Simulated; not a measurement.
# Cu2O: geometry relaxation (part 1 of 2)

Cu2O (P1, 12 atoms in the cell), computed with DFT PBE, scalar-relativistic, plane waves, PAW, no spin polarisation.

The structure derives from an entry of the Crystallography Open Database. It belongs to a series of runs on one base structure; here: all atoms moved at random, sigma 0.05 A a component, cell strained at random, sigma 0.01; relaxed back.

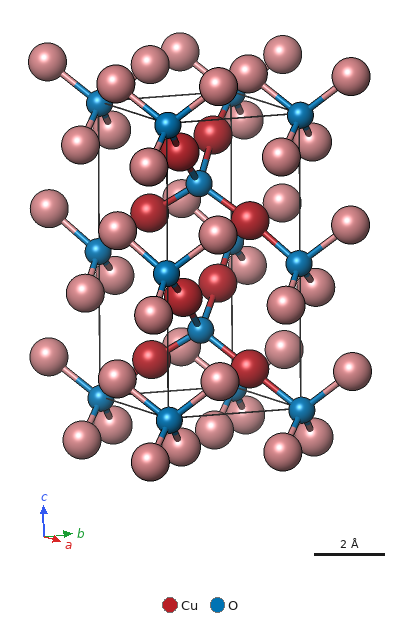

The structure as given in the input (ball-and-stick view of the cell of the calculation, seen slightly off an axis; neighbours outside the cell are drawn fainter). An atom can appear more than once, as a periodic image.

## Key numbers

```csv
quantity,value
outcome,converged
space group (tolerance 0.01 Å),P1 (1)
electrons treated,176
free energy,−55265.9817 eV
Fermi energy,10.776 eV
gap on the k-point mesh,0.47 eV
pressure,0.00 GPa
final volume,158.83 Å³
largest force (length of the vector) at the end,0.003 eV/Å
final cell,"a = 4.294 Å, b = 4.298 Å, c = 8.607 Å, α = 90.07°, β = 90.20°, γ = 89.96°"
hardware,"2 threads of Intel Xeon (Granite Rapids), 16 GiB of memory available, shared host"
wall time,3.6 min (CPU time 7.1 min)
peak memory,1.2 GiB
```

## The input
```yaml
crystal:
  lattice:
    - [4.2729740329, 0.0125279389, -0.022521748]
    - [0.0125279389, 4.3053491995, -0.0206702143]
    - [-0.045043496, -0.0413404286, 8.6345246446]
  atoms:
    - { symbol: Cu, position: [0.2537813749, 0.2616029908, 0.1346434243] }
    - { symbol: Cu, position: [0.2484327216, 0.2551560003, 0.6312803488] }
    - { symbol: Cu, position: [0.2461729683, 0.7673785528, 0.3759129639] }
    - { symbol: Cu, position: [0.2286222993, 0.7461443331, 0.8776450521] }
    - { symbol: Cu, position: [0.7484585175, 0.7468699351, 0.1236010945] }
    - { symbol: Cu, position: [0.7505720444, 0.7535299893, 0.6259156894] }
    - { symbol: Cu, position: [0.7611514877, 0.2412189494, 0.3839210615] }
    - { symbol: Cu, position: [0.7436341258, 0.2312924799, 0.8756564606] }
    - { symbol: O, position: [0.0115799601, -0.0132319055, 0.4917843775] }
    - { symbol: O, position: [0.0092385833, 0.0037830336, -0.005910465] }
    - { symbol: O, position: [0.4872272677, 0.512779824, 0.2430825698] }
    - { symbol: O, position: [0.5111286493, 0.4934758172, 0.7424674227] }
basis:
  ecutwfc: 420
kpoints:
  mp_grid: { grid: [6, 6, 4] }
hamiltonian:
  xc: pbe
scf:
  occupations: { method: gaussian, width: 0.05 }
output:
  forces: true
  stress: true
  eigenvalues: true
relax:
  adjacent_minimum: "off"
  f_tol: 0.01
  max_steps: 80
  cell: { stress_tol: 0.1 }
```

Run as:
```bash
dft run input.yaml --threads 2 --pin off --max-ram 5120MiB --backend cpu --events-out ev --progress --plain --runs-dir out
```

## Output
```
Engine: dft, x86_64-unknown-linux-gnu
Pseudopotentials: kind: paw
Pseudopotential: Cu, paw, valence charge 19, recommended cutoff 420 eV (normal), Cu.paw
Pseudopotential: O, paw, valence charge 6, recommended cutoff 420 eV (normal), O.paw
Functional definition: PBE
  parameter kappa = 0.804
  parameter beta = 0.06672455060314922
  exchange = pbe_x(kappa = kappa, mu = beta*pi^2/3)
  correlation = pbe_c(beta = beta)
Crystal: 12 atoms, lattice volume = 158.837 Å³
Basis set: ecut = 420 eV, 3091 PW (Γ), exchange–correlation on 60×60×120 points (8 copies of the dense FFT grid, shifted against one another)
Bands: 106, of which v1, the nominal top of the filled ones, is band 88 counted from 1 (87 counted from 0)
Symmetry: 1 space group operations
Space group: P1 (ITA 1), of the structure as read, at distance tolerance 5.4e-5 Å
k-points: 76 of 144 (time reversal used)
Non-local potential: Cu, projectors of the file, l = 0: 3, l = 1: 2, l = 2: 3, l = 3: 1
Non-local potential: O, projectors of the file, l = 0: 2, l = 1: 2, l = 2: 1
PAW form: soft (Blöchl's): semilocal exchange-correlation on the pseudo side does not see the compensation charge
PAW one-centre angular grid: Cu, 590 points (default); XC on 64 Gauss nodes
PAW one-centre angular grid: O, 110 points (default); XC on 64 Gauss nodes
Initial density: superposition of atomic densities (neutral atoms: chi_scale 0, normalization atom), corrected by the library's trained network
Initial wavefunctions: pseudopotential atomic-orbital guess
Functional: x = pbe(κ = 0.804, μ = 0.2195149727645171), c = pbe(β = 0.06672455060314922)
SCF iter   1: F=—  HF=-55265.132081 eV  |F-HF|=—  |Δ(HF+E_count)|=         —  Δρ=2.00e-3  dr2=3.30e-3  ethr=1.77e-3  ⟨swp⟩=6.0  Hψ=29320  notcnv=0  defer=65
preconditioner: auto → Resta (q_TF=auto, 2.775 Å⁻¹)  ε∞=11.1  [insulator: Δε(μ)=0.448 eV  Ē_g=9.831 eV  σ=0.050 eV  W_gap=1.00  n_scr=54 (ndim 8)  ℏωp=31.2 eV  f_vac=0.023  D(μ)=0.00/eV (n_scr^D=0)  ε∞_Penn≈11.1]
SCF iter   2: F=—  HF=-55265.133524 eV  |F-HF|=—  |Δ(HF+E_count)|=   1.44e-3  Δρ=1.26e-3  dr2=1.24e-3  ethr=1.87e-6  ⟨swp⟩=2.9  Hψ=14874  notcnv=0  defer=147
SCF iter   3: F=—  HF=-55265.133806 eV  |F-HF|=—  |Δ(HF+E_count)|=   2.81e-4  Δρ=1.15e-3  dr2=1.42e-3  ethr=7.03e-7  ⟨swp⟩=2.0  Hψ=13741  notcnv=0  defer=147
SCF iter   4: F=—  HF=-55265.133860 eV  |F-HF|=—  |Δ(HF+E_count)|=   5.43e-5  Δρ=3.27e-4  dr2=1.12e-4  ethr=7.03e-7  ⟨swp⟩=2.0  Hψ=10134  notcnv=0  defer=147
SCF iter   5: F=—  HF=-55265.133856 eV  |F-HF|=—  |Δ(HF+E_count)|=   3.54e-6  Δρ=1.64e-4  dr2=3.01e-5  ethr=6.35e-8  ⟨swp⟩=2.0  Hψ=10904  notcnv=0  defer=147
SCF iter   6: F=—  HF=-55265.133986 eV  |F-HF|=—  |Δ(HF+E_count)|=   1.30e-4  Δρ=1.24e-4  dr2=1.98e-5  ethr=1.71e-8  ⟨swp⟩=2.0  Hψ=11461  notcnv=0  defer=147
SCF iter   7: F=—  HF=-55265.133984 eV  |F-HF|=—  |Δ(HF+E_count)|=   2.52e-6  Δρ=7.10e-5  dr2=5.62e-6  ethr=1.13e-8  ⟨swp⟩=2.0  Hψ=11195  notcnv=0  defer=147
SCF iter   8: F=—  HF=-55265.133983 eV  |F-HF|=—  |Δ(HF+E_count)|=   6.49e-7  Δρ=3.77e-5  dr2=1.59e-6  ethr=3.19e-9  ⟨swp⟩=2.0  Hψ=13361  notcnv=0  defer=147
SCF iter   9: F=—  HF=-55265.133983 eV  |F-HF|=—  |Δ(HF+E_count)|=   8.18e-8  Δρ=1.74e-5  dr2=3.14e-7  ethr=9.01e-10  ⟨swp⟩=2.0  Hψ=9950  notcnv=0  defer=147
SCF iter  10: F=—  HF=-55265.133983 eV  |F-HF|=—  |Δ(HF+E_count)|=   3.20e-7  Δρ=3.08e-5  dr2=9.50e-7  ethr=5.68e-11  ⟨swp⟩=8.0  Hψ=35111  notcnv=0  recentre
SCF iter  11: F=-55265.133983 eV  HF=-55265.133983 eV  |F-HF|=5.08e-9  |Δ(HF+E_count)|=   1.64e-7  Δρ=6.76e-6  dr2=4.08e-8  ethr=5.68e-11  ⟨swp⟩=2.1  Hψ=29166  notcnv=0
SCF 1 converged in 11 iterations: F = -55265.133983 eV  dr2 = 4.08e-8
  greatest PAW one-centre occupation: 1.000 electrons in one spin orbital (limit 2), on the Cu atom at site 6 (counted from 0), in its partial waves of l = 0
relax step   1: F+E_penalty+E_count = -55265.13398297 eV  Δ(F+E_penalty+E_count) = +0.000e0 eV  max|allowed force component| = 3.063e0 eV/Å  Δτ_max = 0.0000 Å  P = +2.394 GPa  Ω = 158.837 Å³  (11 SCF iters, dr2 threshold 1.00e-7 eV, accepted)
Crystal: 12 atoms, lattice volume = 158.718 Å³
Initial density: handed on by an earlier stage of this run
Initial wavefunctions: those handed on with the density
iter 1 solved again at ethr=1.25e-5 eV; its pass at ethr=3.10e-3 eV (dr2=2.20e-2 eV) is discarded
SCF iter   1: F=—  HF=-55265.581014 eV  |F-HF|=—  |Δ(HF+E_count)|=         —  Δρ=5.66e-3  dr2=2.25e-2  ethr=1.25e-5  ⟨swp⟩=2.1  Hψ=32865  notcnv=0
preconditioner: auto → Resta (q_TF=auto, 2.776 Å⁻¹)  ε∞=11.1  [insulator: Δε(μ)=0.453 eV  Ē_g=9.835 eV  σ=0.050 eV  W_gap=1.00  n_scr=54 (ndim 8)  ℏωp=31.2 eV  f_vac=0.022  D(μ)=0.00/eV (n_scr^D=0)  ε∞_Penn≈11.1]
SCF iter   2: F=—  HF=-55265.580890 eV  |F-HF|=—  |Δ(HF+E_count)|=   1.24e-4  Δρ=4.08e-3  dr2=1.22e-2  ethr=1.25e-5  ⟨swp⟩=2.0  Hψ=15897  notcnv=0
SCF iter   3: F=—  HF=-55265.578764 eV  |F-HF|=—  |Δ(HF+E_count)|=   2.13e-3  Δρ=2.45e-3  dr2=4.60e-3  ethr=6.93e-6  ⟨swp⟩=2.0  Hψ=15494  notcnv=0
SCF iter   4: F=—  HF=-55265.578386 eV  |F-HF|=—  |Δ(HF+E_count)|=   3.78e-4  Δρ=8.80e-4  dr2=5.53e-4  ethr=2.61e-6  ⟨swp⟩=1.0  Hψ=8058  notcnv=0
SCF iter   5: F=—  HF=-55265.578341 eV  |F-HF|=—  |Δ(HF+E_count)|=   4.46e-5  Δρ=3.76e-4  dr2=1.11e-4  ethr=3.14e-7  ⟨swp⟩=2.0  Hψ=10873  notcnv=0
SCF iter   6: F=—  HF=-55265.578346 eV  |F-HF|=—  |Δ(HF+E_count)|=   5.00e-6  Δρ=2.18e-4  dr2=5.28e-5  ethr=6.32e-8  ⟨swp⟩=2.0  Hψ=11151  notcnv=0
SCF iter   7: F=—  HF=-55265.578345 eV  |F-HF|=—  |Δ(HF+E_count)|=   9.99e-7  Δρ=9.08e-5  dr2=9.46e-6  ethr=3.00e-8  ⟨swp⟩=2.0  Hψ=10751  notcnv=0
SCF iter   8: F=—  HF=-55265.578343 eV  |F-HF|=—  |Δ(HF+E_count)|=   1.88e-6  Δρ=3.96e-5  dr2=1.95e-6  ethr=5.38e-9  ⟨swp⟩=2.0  Hψ=14515  notcnv=0
SCF iter   9: F=—  HF=-55265.578344 eV  |F-HF|=—  |Δ(HF+E_count)|=   6.14e-7  Δρ=3.14e-5  dr2=1.25e-6  ethr=6.82e-10  ⟨swp⟩=5.0  Hψ=28879  notcnv=0
SCF iter  10: F=—  HF=-55265.578344 eV  |F-HF|=—  |Δ(HF+E_count)|=   4.67e-7  Δρ=4.52e-5  dr2=2.14e-6  ethr=6.82e-10  ⟨swp⟩=5.0  Hψ=28400  notcnv=0
SCF iter  11: F=-55265.578344 eV  HF=-55265.578344 eV  |F-HF|=5.61e-8  |Δ(HF+E_count)|=   3.21e-7  Δρ=1.23e-5  dr2=1.46e-7  ethr=6.82e-10  ⟨swp⟩=2.0  Hψ=29419  notcnv=0
SCF 2 converged in 11 iterations: F = -55265.578344 eV  dr2 = 1.46e-7
relax step   2: F+E_penalty+E_count = -55265.57834387 eV  Δ(F+E_penalty+E_count) = -4.444e-1 eV  max|allowed force component| = 2.016e0 eV/Å  Δτ_max = 0.0346 Å  P = +1.205 GPa  Ω = 158.718 Å³  energy of the carried Pulay correction = +2.896e-4 eV  (11 SCF iters, dr2 threshold 1.20e-6 eV, accepted)
Crystal: 12 atoms, lattice volume = 158.786 Å³
Basis set: ecut = 420 eV, 3095 PW (Γ), exchange–correlation on 60×60×120 points (8 copies of the dense FFT grid, shifted against one another)
iter 1 solved again at ethr=6.44e-5 eV; its pass at ethr=3.10e-3 eV (dr2=1.13e-1 eV) is discarded
SCF iter   1: F=—  HF=-55265.992855 eV  |F-HF|=—  |Δ(HF+E_count)|=         —  Δρ=1.34e-2  dr2=1.13e-1  ethr=6.44e-5  ⟨swp⟩=2.8  Hψ=38018  notcnv=0
preconditioner: auto → Resta (q_TF=auto, 2.776 Å⁻¹)  ε∞=11.1  [insulator: Δε(μ)=0.462 eV  Ē_g=9.825 eV  σ=0.050 eV  W_gap=1.00  n_scr=54 (ndim 8)  ℏωp=31.2 eV  f_vac=0.023  D(μ)=0.00/eV (n_scr^D=0)  ε∞_Penn≈11.1]
SCF iter   2: F=—  HF=-55265.992666 eV  |F-HF|=—  |Δ(HF+E_count)|=   1.89e-4  Δρ=9.41e-3  dr2=6.16e-2  ethr=6.44e-5  ⟨swp⟩=2.2  Hψ=14853  notcnv=0
SCF iter   3: F=—  HF=-55265.983553 eV  |F-HF|=—  |Δ(HF+E_count)|=   9.11e-3  Δρ=6.17e-3  dr2=2.97e-2  ethr=3.50e-5  ⟨swp⟩=2.0  Hψ=16123  notcnv=0  defer=10
SCF iter   4: F=—  HF=-55265.981076 eV  |F-HF|=—  |Δ(HF+E_count)|=   2.48e-3  Δρ=2.48e-3  dr2=4.73e-3  ethr=1.69e-5  ⟨swp⟩=1.0  Hψ=8064  notcnv=0  defer=10
SCF iter   5: F=—  HF=-55265.980859 eV  |F-HF|=—  |Δ(HF+E_count)|=   2.17e-4  Δρ=8.71e-4  dr2=6.71e-4  ethr=2.69e-6  ⟨swp⟩=2.8  Hψ=13698  notcnv=0  defer=10
SCF iter   6: F=—  HF=-55265.980591 eV  |F-HF|=—  |Δ(HF+E_count)|=   2.67e-4  Δρ=4.59e-4  dr2=2.83e-4  ethr=3.81e-7  ⟨swp⟩=2.0  Hψ=11051  notcnv=0  defer=10
SCF iter   7: F=—  HF=-55265.980566 eV  |F-HF|=—  |Δ(HF+E_count)|=   2.52e-5  Δρ=1.12e-4  dr2=2.84e-5  ethr=1.61e-7  ⟨swp⟩=2.0  Hψ=11987  notcnv=0  defer=10
SCF iter   8: F=—  HF=-55265.980569 eV  |F-HF|=—  |Δ(HF+E_count)|=   2.42e-6  Δρ=1.33e-4  dr2=2.05e-5  ethr=1.62e-8  ⟨swp⟩=2.0  Hψ=11020  notcnv=0  defer=10
SCF iter   9: F=—  HF=-55265.980569 eV  |F-HF|=—  |Δ(HF+E_count)|=   1.53e-7  Δρ=9.69e-5  dr2=1.09e-5  ethr=1.17e-8  ⟨swp⟩=2.0  Hψ=11084  notcnv=0  defer=10
SCF iter  10: F=—  HF=-55265.980568 eV  |F-HF|=—  |Δ(HF+E_count)|=   3.66e-7  Δρ=3.95e-5  dr2=2.18e-6  ethr=6.17e-9  ⟨swp⟩=2.0  Hψ=10554  notcnv=0  defer=10
SCF iter  11: F=—  HF=-55265.980569 eV  |F-HF|=—  |Δ(HF+E_count)|=   5.07e-8  Δρ=3.86e-5  dr2=1.33e-6  ethr=6.82e-10  ⟨swp⟩=5.3  Hψ=30811  notcnv=0
SCF iter  12: F=-55265.980568 eV  HF=-55265.980568 eV  |F-HF|=7.49e-8  |Δ(HF+E_count)|=   1.83e-7  Δρ=1.47e-5  dr2=2.07e-7  ethr=6.82e-10  ⟨swp⟩=4.9  Hψ=26886  notcnv=0
SCF 3 converged in 12 iterations: F = -55265.980568 eV  dr2 = 2.07e-7
  greatest PAW one-centre occupation: 1.000 electrons in one spin orbital (limit 2), on the Cu atom at site 3 (counted from 0), in its partial waves of l = 0
relax step   3: F+E_penalty+E_count = -55265.98056829 eV  Δ(F+E_penalty+E_count) = -4.022e-1 eV  max|allowed force component| = 2.264e-2 eV/Å  Δτ_max = 0.0802 Å  P = +0.024 GPa  Ω = 158.786 Å³  energy of the carried Pulay correction = +1.245e-4 eV  (12 SCF iters, dr2 threshold 1.20e-6 eV, accepted)
Crystal: 12 atoms, lattice volume = 158.832 Å³
Basis set: ecut = 420 eV, 3093 PW (Γ), exchange–correlation on 60×60×120 points (8 copies of the dense FFT grid, shifted against one another)
iter 1 solved again at ethr=2.00e-6 eV; its pass at ethr=3.10e-3 eV (dr2=3.51e-3 eV) is discarded
SCF iter   1: F=—  HF=-55265.981838 eV  |F-HF|=—  |Δ(HF+E_count)|=         —  Δρ=3.06e-3  dr2=3.55e-3  ethr=2.00e-6  ⟨swp⟩=2.7  Hψ=33871  notcnv=0
preconditioner: auto → Resta (q_TF=auto, 2.775 Å⁻¹)  ε∞=11.1  [insulator: Δε(μ)=0.472 eV  Ē_g=9.824 eV  σ=0.050 eV  W_gap=1.00  n_scr=54 (ndim 8)  ℏωp=31.2 eV  f_vac=0.024  D(μ)=0.00/eV (n_scr^D=0)  ε∞_Penn≈11.1]
SCF iter   2: F=—  HF=-55265.981928 eV  |F-HF|=—  |Δ(HF+E_count)|=   8.93e-5  Δρ=1.66e-3  dr2=1.14e-3  ethr=2.00e-6  ⟨swp⟩=1.0  Hψ=8056  notcnv=0
SCF iter   3: F=—  HF=-55265.982694 eV  |F-HF|=—  |Δ(HF+E_count)|=   7.66e-4  Δρ=1.93e-3  dr2=3.75e-3  ethr=6.45e-7  ⟨swp⟩=2.0  Hψ=14747  notcnv=0  recentre
SCF iter   4: F=—  HF=-55265.982022 eV  |F-HF|=—  |Δ(HF+E_count)|=   6.72e-4  Δρ=1.43e-4  dr2=3.40e-5  ethr=6.45e-7  ⟨swp⟩=2.0  Hψ=14440  notcnv=0
SCF iter   5: F=—  HF=-55265.981727 eV  |F-HF|=—  |Δ(HF+E_count)|=   2.96e-4  Δρ=1.88e-4  dr2=3.65e-5  ethr=1.93e-8  ⟨swp⟩=2.0  Hψ=13660  notcnv=0
SCF iter   6: F=—  HF=-55265.981720 eV  |F-HF|=—  |Δ(HF+E_count)|=   6.11e-6  Δρ=1.17e-4  dr2=1.43e-5  ethr=1.93e-8  ⟨swp⟩=2.0  Hψ=14744  notcnv=0
SCF iter   7: F=—  HF=-55265.981724 eV  |F-HF|=—  |Δ(HF+E_count)|=   3.27e-6  Δρ=2.58e-5  dr2=7.71e-7  ethr=8.13e-9  ⟨swp⟩=2.0  Hψ=10960  notcnv=0
SCF iter   8: F=—  HF=-55265.981724 eV  |F-HF|=—  |Δ(HF+E_count)|=   4.12e-7  Δρ=3.91e-5  dr2=1.58e-6  ethr=4.38e-10  ⟨swp⟩=2.0  Hψ=14626  notcnv=0
SCF iter   9: F=—  HF=-55265.981724 eV  |F-HF|=—  |Δ(HF+E_count)|=   1.41e-7  Δρ=2.17e-5  dr2=5.00e-7  ethr=4.38e-10  ⟨swp⟩=2.0  Hψ=14744  notcnv=0
SCF iter  10: F=—  HF=-55265.981724 eV  |F-HF|=—  |Δ(HF+E_count)|=   8.84e-8  Δρ=5.63e-6  dr2=3.29e-8  ethr=2.84e-10  ⟨swp⟩=2.0  Hψ=10921  notcnv=0
SCF iter  11: F=-55265.981724 eV  HF=-55265.981724 eV  |F-HF|=1.81e-8  |Δ(HF+E_count)|=   2.44e-9  Δρ=4.61e-6  dr2=2.14e-8  ethr=1.82e-11  ⟨swp⟩=4.1  Hψ=24738  notcnv=0
SCF 4 converged in 11 iterations: F = -55265.981724 eV  dr2 = 2.14e-8
relax step   4: F+E_penalty+E_count = -55265.98172383 eV  Δ(F+E_penalty+E_count) = -1.156e-3 eV  max|allowed force component| = 2.958e-3 eV/Å  Δτ_max = 0.0207 Å  P = +0.002 GPa  Ω = 158.832 Å³  energy of the carried Pulay correction = +1.099e-5 eV  (11 SCF iters, dr2 threshold 3.20e-8 eV, accepted)
Initial wavefunctions: pseudopotential atomic-orbital guess (no wavefunctions were taken with the density)
iter 1 solved again at ethr=4.71e-8 eV; its pass at ethr=3.10e-3 eV (dr2=8.28e-5 eV) is discarded
SCF iter   1: F=—  HF=-55265.981503 eV  |F-HF|=—  |Δ(HF+E_count)|=         —  Δρ=1.89e-4  dr2=1.61e-6  ethr=4.71e-8  ⟨swp⟩=3.0  Hψ=47937  notcnv=0
SCF iter   2: F=—  HF=-55265.981560 eV  |F-HF|=—  |Δ(HF+E_count)|=   5.65e-5  Δρ=9.67e-5  dr2=4.56e-7  ethr=9.13e-10  ⟨swp⟩=2.0  Hψ=10693  notcnv=0
SCF iter   3: F=—  HF=-55265.981686 eV  |F-HF|=—  |Δ(HF+E_count)|=   1.26e-4  Δρ=3.13e-5  dr2=9.39e-7  ethr=2.59e-10  ⟨swp⟩=2.0  Hψ=14744  notcnv=0  recentre
SCF iter   4: F=—  HF=-55265.981686 eV  |F-HF|=—  |Δ(HF+E_count)|=   1.65e-7  Δρ=2.18e-6  dr2=3.09e-9  ethr=2.59e-10  ⟨swp⟩=2.0  Hψ=11762  notcnv=0
SCF iter   5: F=—  HF=-55265.981686 eV  |F-HF|=—  |Δ(HF+E_count)|=   6.21e-9  Δρ=1.23e-6  dr2=1.23e-9  ethr=1.00e-12  ⟨swp⟩=4.1  Hψ=28074  notcnv=0
SCF iter   6: F=-55265.981686 eV  HF=-55265.981686 eV  |F-HF|=1.06e-9  |Δ(HF+E_count)|=   4.32e-9  Δρ=6.70e-7  dr2=4.02e-10  ethr=1.00e-12  ⟨swp⟩=2.8  Hψ=27917  notcnv=0
SCF 5 converged in 6 iterations: F = -55265.981686 eV  dr2 = 4.02e-10
  greatest PAW one-centre occupation: 1.000 electrons in one spin orbital (limit 2), on the Cu atom at site 4 (counted from 0), in its partial waves of l = 0
relax step   5: F+E_penalty+E_count = -55265.98168636 eV  Δ(F+E_penalty+E_count) = +3.747e-5 eV  max|allowed force component| = 2.717e-3 eV/Å  Δτ_max = 0.0000 Å  P = +0.004 GPa  Ω = 158.832 Å³  stress off target by 3.59e-2 GPa  SCF on the basis re-selected at this cell (its energy is not comparable with the rows above)  (6 SCF iters)
```

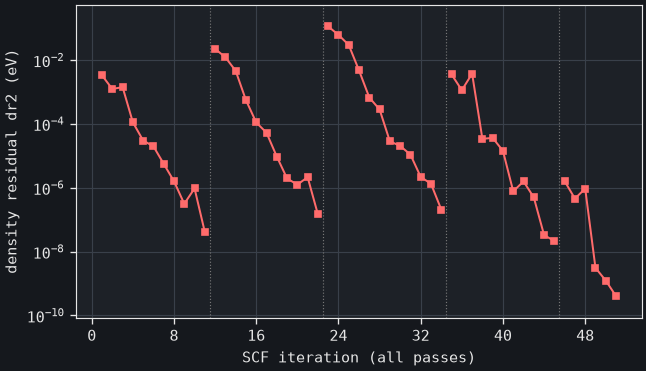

Convergence of the self-consistent field: density residual dr2 against the SCF iteration. The dotted lines part the SCF passes of the relaxation: geometry steps, rejected trials and re-solves on a re-selected basis. The 5 passes take 6 to 12 iterations each, 51 in all.

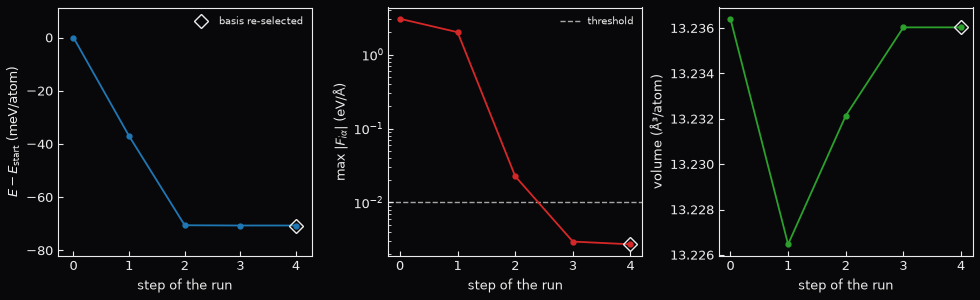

Progress of the relaxation, step by step (the first geometry is step 0 here and step 1 in the log).
